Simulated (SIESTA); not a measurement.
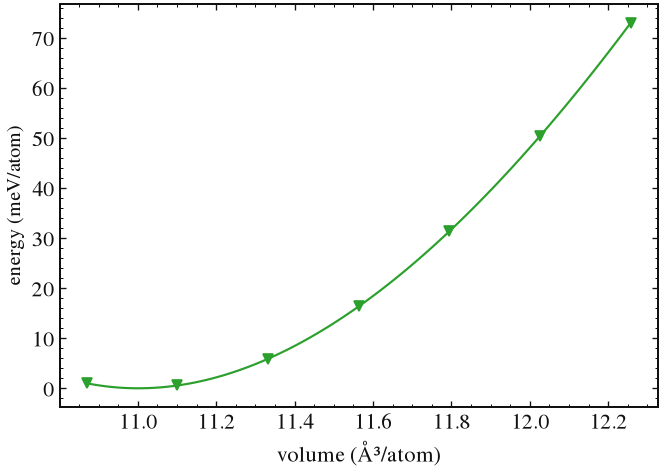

The picture above shows the energy against volume for GaN, space group P6_3mc (No. 186).

Cell as given: a = 3.212 Å, b = 3.212 Å, c = 10.357 Å, α = 90.00°, β = 90.00°, γ = 120.00°; 8 atoms.

Computed with SIESTA 5.4.2: DFT in numerical atomic orbitals with pseudopotentials, no spin polarisation; energies at scaled volumes of the given cell, shape and fractions fixed, counted from the fit's minimum, third-order Birch-Murnaghan fit. Level: LDA.

- k mesh: 8×8×2
- occupations: Fermi–Dirac
- smearing width: 0.05 eV
- potentials: PseudoDojo 0.4 standard, converted to PSML, two zetas on semicore shells
- program settings: basis DZP, mesh cutoff 800 Ry

This calculation gives: equilibrium volume 11.00 Å³/atom and bulk modulus 200 GPa.

Now the level changes from LDA to PBE. How do these quantities change?

The equilibrium volume rises from 11.00 to 11.71 Å³/atom (+6.5 %) and the bulk modulus falls from 200 to 169 GPa (−16 %). As usual, the local density approximation binds more tightly than this gradient-corrected functional.

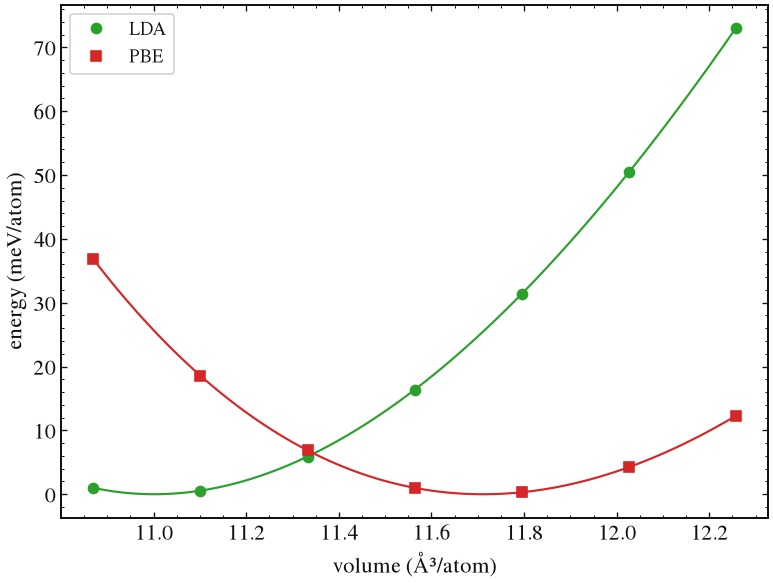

The two results together.

For both, limits of the calculation: mulliken charges mean little with such far-reaching orbitals; the atomic fractions, and in a volume scan the shape, are frozen while scaling, which makes layered, chain and framework solids too stiff.

V0 and the bulk modulus come from third-order Birch–Murnaghan fits.

Wall-clock times with 8 atoms in the input: LDA single point (7 runs), 3.6 to 4.5 min each; PBE single point (7 runs), 6.8 to 8.1 min each; LDA equation of state, 28 min; PBE equation of state, 52 min. They ran on one thread of Arm Neoverse V1 or Intel Xeon 6975P-C (Granite Rapids). The times give a sense of scale, and aren't a controlled comparison. The hosts were shared with other jobs.
